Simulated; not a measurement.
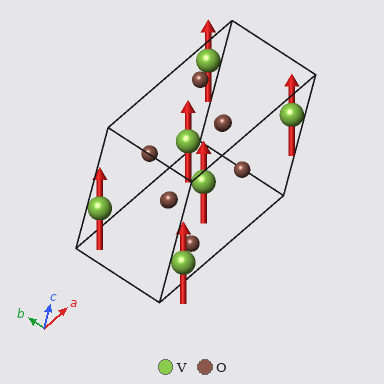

View slightly off an axis, drawn as a spheres-only model. The outline marks the simulation cell. Arrows are the site magnetic moments above 0.25 μB (those induced on non-metal atoms are left out); longer means larger, and red and blue are up and down (without spin-orbit coupling the axis itself is arbitrary).

This is the state reached for V₂O₃. Electronic-structure method: unnamed code, DFT PBE, scalar-relativistic, plane waves, PAW. Parameters: a basis cut at 420 eV, a 7×6×10 grid in reciprocal space, Gaussian smearing of 0.1 eV, collinear spins.

Q: Describe the spin arrangement.

A: Ferromagnetic (within this cell). Site moments: 4 V +0.8 μB. The net spin moment of the whole cell is 4.5 μB, including what lies between the atoms and on sites without an arrow.

Origin of the cell: a structure based on an entry of the Crystallography Open Database. Earlier steps of the study, as a rule a relaxation of our own, may have changed the cell and positions, so they can lie some per cent off the listed ones. It was run through an electronic-structure code as a DFT input.

Run time: a run of the PBE single point behind this (10 atoms in its input) needed 53 s of wall time on 4 threads of Arm Neoverse V2, with a peak memory of 1.6 GiB. The host was shared with other jobs. The program was a development build.
